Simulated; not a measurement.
**A series of single points on HfO2**

System: HfO2 (P1, 6 atoms in the cell).
Method: DFT r2SCAN, scalar-relativistic, plane waves, PAW, no spin polarisation.

The 8 runs differ only in the geometry, by a shift of atoms along one path in a fixed cell. The shift s is measured from run 5: O3 moves along the Cartesian direction (0.58, 0.58, 0.58). The structure derives from a Materials Project entry.

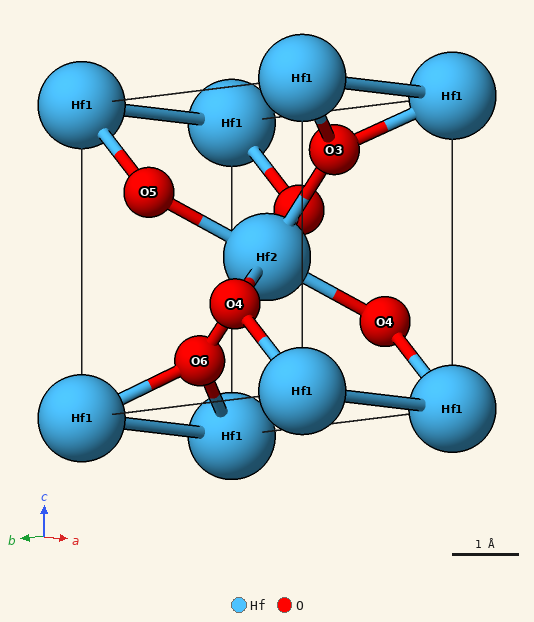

Figure 1. The structure of run 5 (ball-and-stick view of the cell of the calculation, set on other vectors, seen at an oblique angle; atoms are numbered from 1 in the order of the input).

### Input of run 5
```yaml
crystal:
  lattice:
    - [4.81353299, 0.0, 0.0]
    - [0.0, 4.81353299, 0.0]
    - [0.0, 0.0, 3.20541541]
  atoms:
    - { symbol: Hf, position: [0.0, 0.0, 0.0] }
    - { symbol: Hf, position: [0.5, 0.5, 0.5] }
    - { symbol: O, position: [0.2084487234, 0.8185384834, 0.5202631787] }
    - { symbol: O, position: [0.30504488, 0.30504488, 0.0] }
    - { symbol: O, position: [0.69495512, 0.69495512, 0.0] }
    - { symbol: O, position: [0.80504488, 0.19495512, 0.5] }
basis:
  ecutwfc: 500
kpoints:
  mp_grid: { grid: [6, 6, 8] }
hamiltonian:
  xc: r2scan
scf:
  occupations: { method: gaussian, width: 0.05 }
output:
  forces: true
  stress: true
  eigenvalues: true
```

Command:
```bash
dft run input.yaml --threads 2 --pin off --max-ram 5120MiB --backend cpu --events-out ev --progress --plain --runs-dir out
```

Lattice vectors (Å) and fractional positions of run 5:
```
   4.813533    0.000000    0.000000
   0.000000    4.813533    0.000000
   0.000000    0.000000    3.205415
Hf  0.000000  0.000000  0.000000
Hf  0.500000  0.500000  0.500000
O   0.208449  0.818538  0.520263
O   0.305045  0.305045  0.000000
O   0.694955  0.694955  0.000000
O   0.805045  0.194955  0.500000
```

Run 4 differs from it as follows:
```diff
-    - { symbol: O, position: [0.2084487234, 0.8185384834, 0.5202631787] }
+    - { symbol: O, position: [0.2039508556, 0.8140406156, 0.5135087858] }
```

### Results, with one run withheld

```tsv
run	shift s of O3 (Å)	free energy per atom, from the lowest run given (meV)	pressure (GPa)	gap on the mesh (eV)	force along the path (eV/Å)
1	−0.4125	48.87	4.01	4.61	1.962
2	−0.2625	11.75	3.68	4.60	0.999
3	−0.0750	0.00	3.57	4.59	−0.251
4	−0.0375	?	?	?	?
5	0.0000	6.27	3.63	4.59	−0.752
6	0.0750	18.76	3.75	4.60	−1.245
7	0.1125	27.30	3.82	4.60	−1.487
8	0.1500	37.34	3.91	4.61	−1.726
```

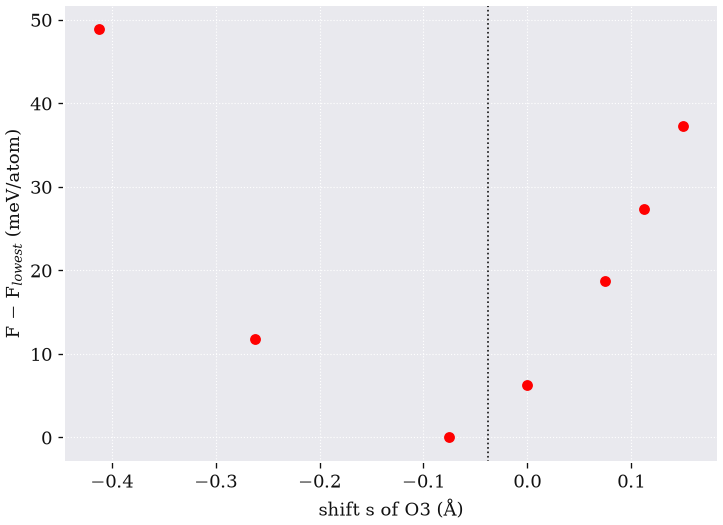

Figure 2. Free energy per atom of the runs given; the dotted line marks run 4.

What should run 4 give?

A cubic polynomial in the coordinate, fitted to the 7 runs given, misses them by at most 0.06 meV per atom. With x = s + 0.0589, it reads F = 0.87042 + 59.094 x + 552.88 x² + 5.0369 x³ (meV per atom). At run 4 it gives 2.39 meV per atom, and the run itself gives 2.36. The slope of the fit gives a force −dF/ds of −0.497 eV/Å along the path (summed over the atoms that move), and the printed forces give −0.502 eV/Å. The fit has its minimum at s = −0.1124 Å.

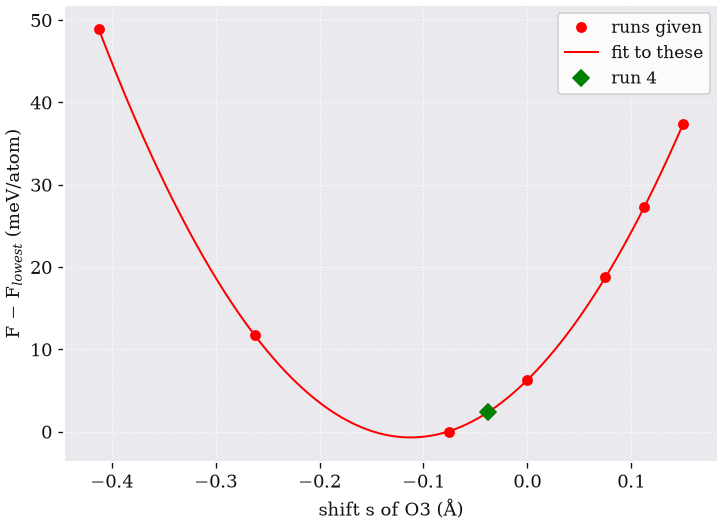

Figure 3. The fit and the withheld run.

### Output, shortened to warnings, some set-up lines, iterations and results (run 4)
```
Basis set: ecut = 500 eV, 1915 PW (Γ), exchange–correlation on 144×144×96 points (64 copies of the dense FFT grid, shifted against one another)
Symmetry: 1 space group operations
k-points: 148 of 288 (time reversal used)
Initial density: superposition of atomic densities (neutral atoms: chi_scale 0, normalization atom), corrected by the library's trained network
[...]
SCF iter   1: F=—  HF=-33752.529139 eV  |F-HF|=—  |Δ(HF+E_count)|=         —  Δρ=1.09e-2  dr2=7.53e-2  dr2_τ=4.10e-1  ethr=1.77e-3  ⟨swp⟩=5.9  Hψ=22520  notcnv=0  defer=22
SCF iter   2: F=—  HF=-33752.591958 eV  |F-HF|=—  |Δ(HF+E_count)|=   6.28e-2  Δρ=5.41e-3  dr2=1.67e-2  dr2_τ=2.97e-3  ethr=9.91e-5  ⟨swp⟩=2.0  Hψ=14547  notcnv=0  defer=254
SCF iter   3: F=—  HF=-33752.590711 eV  |F-HF|=—  |Δ(HF+E_count)|=   1.25e-3  Δρ=3.45e-3  dr2=4.17e-3  dr2_τ=7.91e-4  ethr=2.20e-5  ⟨swp⟩=2.1  Hψ=9942  notcnv=0  defer=106
SCF iter   4: F=—  HF=-33752.590658 eV  |F-HF|=—  |Δ(HF+E_count)|=   5.25e-5  Δρ=8.53e-4  dr2=5.23e-4  dr2_τ=9.82e-5  ethr=5.49e-6  ⟨swp⟩=2.1  Hψ=9002  notcnv=0  defer=106
SCF iter   5: F=—  HF=-33752.590648 eV  |F-HF|=—  |Δ(HF+E_count)|=   9.94e-6  Δρ=2.19e-4  dr2=2.05e-5  dr2_τ=3.10e-6  ethr=6.88e-7  ⟨swp⟩=2.0  Hψ=11665  notcnv=0  defer=106
SCF iter   6: F=—  HF=-33752.590660 eV  |F-HF|=—  |Δ(HF+E_count)|=   1.13e-5  Δρ=6.96e-5  dr2=2.91e-6  dr2_τ=3.49e-7  ethr=2.70e-8  ⟨swp⟩=2.0  Hψ=8758  notcnv=0  defer=106
SCF iter   7: F=—  HF=-33752.590659 eV  |F-HF|=—  |Δ(HF+E_count)|=   3.04e-7  Δρ=1.67e-5  dr2=2.26e-7  dr2_τ=2.19e-8  ethr=3.84e-9  ⟨swp⟩=2.0  Hψ=10946  notcnv=0  defer=106
SCF iter   8: F=-33752.590659 eV  HF=-33752.590659 eV  |F-HF|=7.27e-8  |Δ(HF+E_count)|=   1.41e-8  Δρ=1.11e-5  dr2=7.75e-8  dr2_τ=9.44e-9  ethr=1.32e-10  ⟨swp⟩=7.8  Hψ=26533  …
SCF 1 converged in 8 iterations: F = -33752.590659 eV  dr2 = 7.75e-8
SCF converged after 8 iterations
Free energy (F): -33752.590659 eV
Harris-Foulkes:  -33752.590659 eV  (|F-HF|=7.27e-8)
Internal energy: -33752.590659 eV  (E = F + TS)
E sigma→0 (E₀):  -33752.590659 eV
Fermi energy:    14.557199 eV
--- Per-component energies (eV) ---
  E_band       = -159.746660
  E_kinetic    = 1549.603072
  E_local      = -12945.676658  (includes V_loc(G=0)·N_el)
  E_nonlocal   = -2303.523022
  E_hartree    = 5899.476569
  E_xc         = -861.469177
  E_vxc        = -1010.406232  (∫ρ·V_xc dr)
  E_paw        = -14545.060813  (= ΣΔE_a)
  E_vpaw       = 2695.516742  (= ΣTr[D̂ρ^β])
  E_aug_tail   = 0.004119  (compensation charges beyond the density's cutoff)
  E_vtau       = 55.779767  (kinetic-family band-sum trace: ∫τ·v_τ [+ j·A + Jᵃ·Aᵃ] dr)
  E_ewald      = -10546.460030
  E_core_change = 0.515280  (= ΣΔE_core)
  E_smearing   = -0.000000  (= −TS)
  E_closure    = 0.000000  (closes the sum)
  Σ components = -33752.590659   (vs F -33752.590659, Δ=0.00e0)
--- Forces (eV/Å), atoms counted from 1 ---
  atom   1  Hf     0.01922961     0.05842424     0.17776968
  atom   2  Hf    -0.03884459    -0.03130452     0.00490186
  atom   3  O     -0.13861021    -0.25204108    -0.47909876
  atom   4  O     -0.03621296     0.15411631     0.07353288
  atom   5  O      0.20192610     0.01776740     0.06929999
  atom   6  O     -0.00749825     0.05301522     0.15358848
  max |Σ_I F_I| component: 2.24e-5 eV/Å
--- Stress (GPa, compression-positive) ---
        3.218934      -0.010445      -0.822408
       -0.010445       3.404584       0.807666
       -0.822407       0.807667       4.155321
  P = ⅓ Tr σ = 3.5929 GPa (35.929 kbar)
```

Notes: Spin–orbit coupling is left out, which matters for Hf.

Run times: 8 timed runs behind this (r2SCAN single point; inputs of 6 atoms) took 15 to 19 s of wall time each (median 17 s), on 2 threads of AMD EPYC 9R45 (Zen 5). The hosts were shared, so the times are rough. The program was a development build.
